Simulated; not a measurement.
**Al2Cu: 7 runs along one coordinate**

System: Al2Cu (C2/c, 6 atoms in the cell).
Method: DFT PBEsol, scalar-relativistic, plane waves, PAW, no spin polarisation.

The 7 runs differ only in the geometry, by a shift of atoms along one path in a fixed cell. The shift s is measured from run 4: Cu5 moves along the Cartesian direction (1.00, 0.00, 0.00), and Al1, Al2, Al3, Al4 and Cu6 with it in fixed proportion. The structure derives from an entry of the Crystallography Open Database.

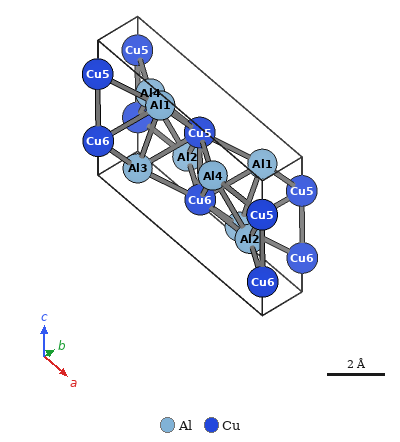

Figure 1. The structure of run 4 (ball-and-stick view of the cell 2 times as large as that of the calculation, set on its symmetry axes, seen slightly off an axis; atoms are numbered from 1 in the order of the input). An atom can appear more than once, as a periodic image.

### Input of run 4
```yaml
crystal:
  lattice:
    - [-2.9965506923, 2.9965506923, 2.4139243086]
    - [2.9965506923, -2.9965506923, 2.4139243086]
    - [2.9965506923, 2.9965506923, -2.4139243086]
  atoms:
    - { symbol: Al, position: [0.1625319873, 0.6625319873, 0.818639916] }
    - { symbol: Al, position: [0.6625319873, 0.8438920713, 0.5] }
    - { symbol: Al, position: [0.8374680127, 0.3374680127, 0.181360084] }
    - { symbol: Al, position: [0.3374680127, 0.1561079287, 0.5] }
    - { symbol: Cu, position: [0.75, 0.7424913668, -0.0075086332] }
    - { symbol: Cu, position: [0.25, 0.2575086332, 0.0075086332] }
basis:
  ecutwfc: 420
kpoints:
  mp_grid: { grid: [12, 12, 12] }
hamiltonian:
  xc: pbesol
scf:
  occupations: { method: gaussian, width: 0.15 }
output:
  forces: true
  stress: true
  eigenvalues: true
```

Command:
```bash
dft run input.yaml --threads 2 --pin off --max-ram 5120MiB --backend cpu --events-out ev --progress --plain --runs-dir out
```

Lattice vectors (Å) and fractional positions of run 4:
```
  -2.996551    2.996551    2.413924
   2.996551   -2.996551    2.413924
   2.996551    2.996551   -2.413924
Al  0.162532  0.662532  0.818640
Al  0.662532  0.843892  0.500000
Al  0.837468  0.337468  0.181360
Al  0.337468  0.156108  0.500000
Cu  0.750000  0.742491 -0.007509
Cu  0.250000  0.257509  0.007509
```

Run 2 differs from it as follows:
```diff
-    - { symbol: Al, position: [0.1625319873, 0.6625319873, 0.818639916] }
-    - { symbol: Al, position: [0.6625319873, 0.8438920713, 0.5] }
-    - { symbol: Al, position: [0.8374680127, 0.3374680127, 0.181360084] }
-    - { symbol: Al, position: [0.3374680127, 0.1561079287, 0.5] }
-    - { symbol: Cu, position: [0.75, 0.7424913668, -0.0075086332] }
-    - { symbol: Cu, position: [0.25, 0.2575086332, 0.0075086332] }
+    - { symbol: Al, position: [0.1657440165, 0.6657440165, 0.818639916] }
+    - { symbol: Al, position: [0.6657440165, 0.8471041005, 0.5] }
+    - { symbol: Al, position: [0.8342559835, 0.3342559835, 0.181360084] }
+    - { symbol: Al, position: [0.3342559835, 0.1528958995, 0.5] }
+    - { symbol: Cu, position: [0.75, 0.7349827336, -0.0150172664] }
+    - { symbol: Cu, position: [0.25, 0.2650172664, 0.0150172664] }
```

### Results, with one run withheld

```csv
run,shift s of Cu5 (Å),"free energy per atom, from the lowest run given (meV)",pressure (GPa),force along the path (eV/Å)
1,−0.0600,9.88,0.28,1.157
2,−0.0450,?,?,?
3,−0.0300,4.93,0.17,0.823
4,0.0000,1.64,0.09,0.493
5,0.0150,0.62,0.07,0.328
6,0.0300,0.00,0.06,0.164
7,0.1050,3.08,0.13,−0.658
```

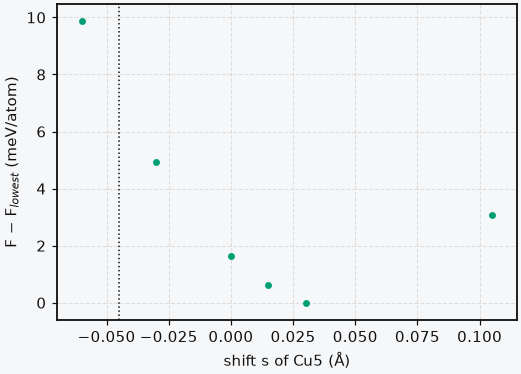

Figure 2. Free energy per atom of the runs given; the dotted line marks run 2.

Fit the runs given and predict run 2.

A cubic polynomial in the coordinate, fitted to the 6 runs given, misses them by under 0.01 meV per atom. With x = s − 0.0100, it reads F = 0.91182 − 63.762 x + 915.95 x² − 47.729 x³ (meV per atom). At run 2 it gives 7.20 meV per atom, and the run itself gives 7.20. The slope of the fit gives a force −dF/ds of 0.990 eV/Å along the path (summed over the atoms that move), and the printed forces give 0.990 eV/Å. The fit has its minimum at s = 0.0449 Å.

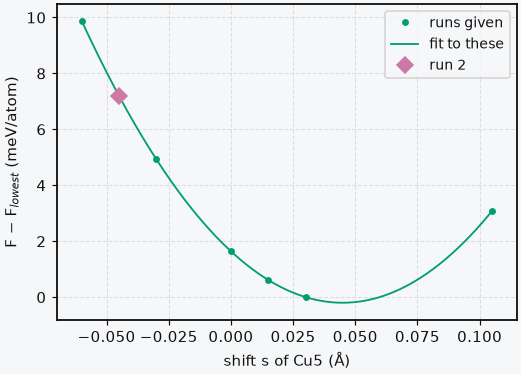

Figure 3. The fit and the withheld run.

### Output, shortened to warnings, some set-up lines, iterations and results (run 2)
```
Basis set: ecut = 420 eV, 1681 PW (Γ), exchange–correlation on 72×72×72 points (8 copies of the dense FFT grid, shifted against one another)
Symmetry: 4 space group operations
k-points: 476 of 1728
Initial density: superposition of atomic densities (neutral atoms: chi_scale 0, normalization atom), corrected by the library's trained network
[...]
SCF iter   1: F=—  HF=-15276.756257 eV  |F-HF|=—  |Δ(HF+E_count)|=         —  Δρ=5.13e-3  dr2=1.22e-2  ethr=1.77e-3  ⟨swp⟩=7.6  Hψ=72886  notcnv=0
SCF iter   2: F=—  HF=-15276.752114 eV  |F-HF|=—  |Δ(HF+E_count)|=   4.14e-3  Δρ=1.43e-3  dr2=4.50e-3  ethr=2.43e-5  ⟨swp⟩=2.4  Hψ=29702  notcnv=0  defer=1
SCF iter   3: F=—  HF=-15276.751481 eV  |F-HF|=—  |Δ(HF+E_count)|=   6.34e-4  Δρ=9.61e-4  dr2=1.70e-3  ethr=8.99e-6  ⟨swp⟩=1.0  Hψ=14201  notcnv=0  defer=1
SCF iter   4: F=—  HF=-15276.751047 eV  |F-HF|=—  |Δ(HF+E_count)|=   4.34e-4  Δρ=2.62e-4  dr2=1.67e-4  ethr=3.40e-6  ⟨swp⟩=2.2  Hψ=21122  notcnv=0  defer=1
SCF iter   5: F=—  HF=-15276.751006 eV  |F-HF|=—  |Δ(HF+E_count)|=   4.06e-5  Δρ=5.48e-5  dr2=6.39e-6  ethr=3.33e-7  ⟨swp⟩=2.0  Hψ=20668  notcnv=0  defer=1
SCF iter   6: F=—  HF=-15276.751011 eV  |F-HF|=—  |Δ(HF+E_count)|=   4.59e-6  Δρ=7.33e-6  dr2=4.29e-8  ethr=2.00e-10  ⟨swp⟩=6.8  Hψ=76576  notcnv=0
SCF iter   7: F=-15276.751011 eV  HF=-15276.751011 eV  |F-HF|=7.90e-9  |Δ(HF+E_count)|=  1.24e-10  Δρ=3.84e-6  dr2=1.00e-8  ethr=8.58e-11  ⟨swp⟩=1.9  Hψ=44008  notcnv=0
SCF 1 converged in 7 iterations: F = -15276.751011 eV  dr2 = 1.00e-8
SCF converged after 7 iterations
Free energy (F): -15276.751011 eV
Harris-Foulkes:  -15276.751011 eV  (|F-HF|=7.90e-9)
Internal energy: -15276.727452 eV  (E = F + TS)
E sigma→0 (E₀):  -15276.739231 eV
Entropy (-TS):   -0.023558 eV (-3.926 meV/atom)
Fermi energy:    10.676075 eV
--- Per-component energies (eV) ---
  E_band       = -917.250255
  E_kinetic    = 694.550699
  E_local      = -12351.389527  (includes V_loc(G=0)·N_el)
  E_nonlocal   = 813.249116
  E_hartree    = 5587.271877
  E_xc         = -339.074138
  E_vxc        = -351.974512  (∫ρ·V_xc dr)
  E_paw        = -5062.105432  (= ΣΔE_a)
  E_vpaw       = -896.241601  (= ΣTr[D̂ρ^β])
  E_aug_tail   = 0.000539  (compensation charges beyond the density's cutoff)
  E_ewald      = -4619.719546
  E_core_change = 0.488960  (= ΣΔE_core)
  E_smearing   = -0.023558  (= −TS)
  E_closure    = -0.000000  (closes the sum)
  Σ components = -15276.751011   (vs F -15276.751011, Δ=0.00e0)
--- Forces (eV/Å), atoms counted from 1 ---
  atom   1  Al    -0.03173035     0.00287240    -0.06414050
  atom   2  Al     0.03173035     0.00287240    -0.06414050
  atom   3  Al     0.03173035    -0.00287240     0.06414050
  atom   4  Al    -0.03173035    -0.00287240     0.06414050
  atom   5  Cu     0.45061121     0.00000000     0.00000000
  atom   6  Cu    -0.45061121     0.00000000     0.00000000
  max |Σ_I F_I| component: 0.00e0 eV/Å
--- Stress (GPa, compression-positive) ---
        0.540872       0.000000       0.000000
        0.000000       0.328975       0.797787
        0.000000       0.797786      -0.202753
  P = ⅓ Tr σ = 0.2224 GPa (2.224 kbar)
```

Cost: 7 timed runs behind this (PBEsol single point; inputs of 6 atoms) took 42 to 44 s of wall time each (median 43 s), on 2 threads of Arm Neoverse V1. The hosts were shared, so the times are rough. The program was a development build.
